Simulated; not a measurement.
Here is a crystal structure:

```cif
data_structure
_symmetry_space_group_name_H-M 'F d -3 m :1'
_symmetry_Int_Tables_number 227
_cell_length_a 5.5024
_cell_length_b 5.5024
_cell_length_c 5.5024
_cell_angle_alpha 90.000
_cell_angle_beta 90.000
_cell_angle_gamma 90.000
_cell_volume 166.59
loop_
_atom_site_label
_atom_site_type_symbol
_atom_site_symmetry_multiplicity
_atom_site_Wyckoff_symbol
_atom_site_fract_x
_atom_site_fract_y
_atom_site_fract_z
_atom_site_occupancy
Si1 Si 8 a 0.00000 0.00000 0.00000 1
```

> Give a crystallographic description of this input.

The element is silicon. The space group is Fd-3m (No. 227); the lattice is face-centred cubic. The arrangement is known as diamond. The cell holds eight atoms. The Si atoms are each bonded to four Si in a tetrahedral arrangement at 2.38 Å. The bonds build a three-dimensional framework.

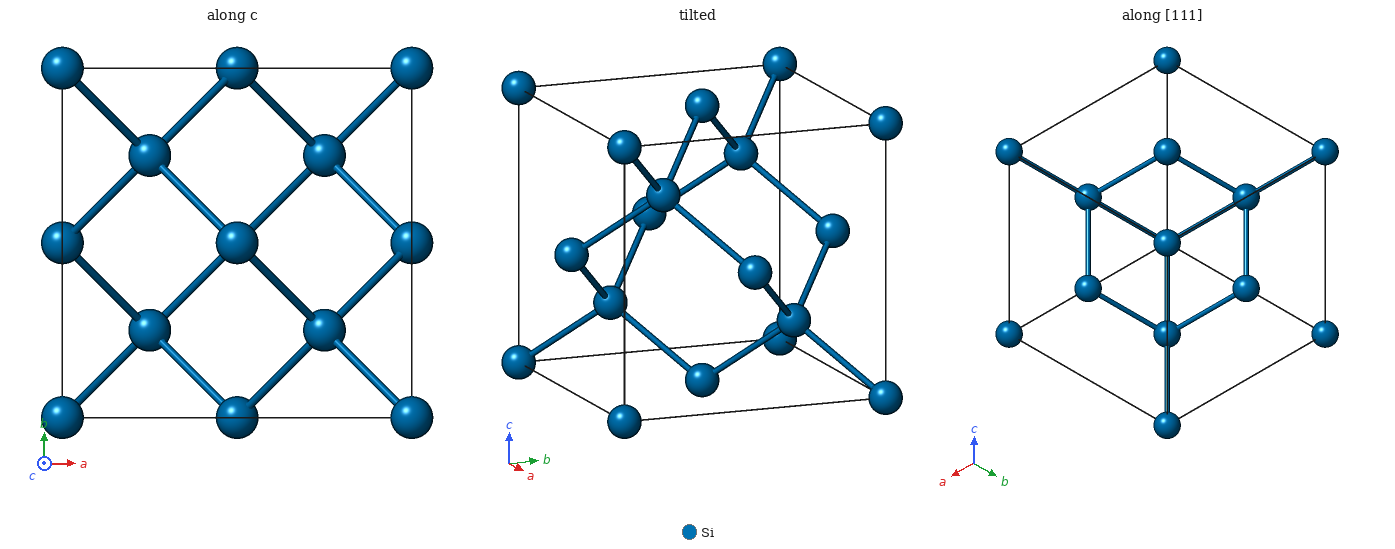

Ball-and-stick representation of a periodic structure, projected along the c axis, slightly off an axis and along [111]. The conventional unit cell is drawn as a box. Colours: silicon blue.

Provenance: a measured structure from the Crystallography Open Database. The cell was then strained or its atoms displaced on purpose. It was run through an electronic-structure code as a DFT input.

The run behind this (2 atoms in its input) needed 4.8 s of wall time on one thread (processor not recorded). The program was a development build.
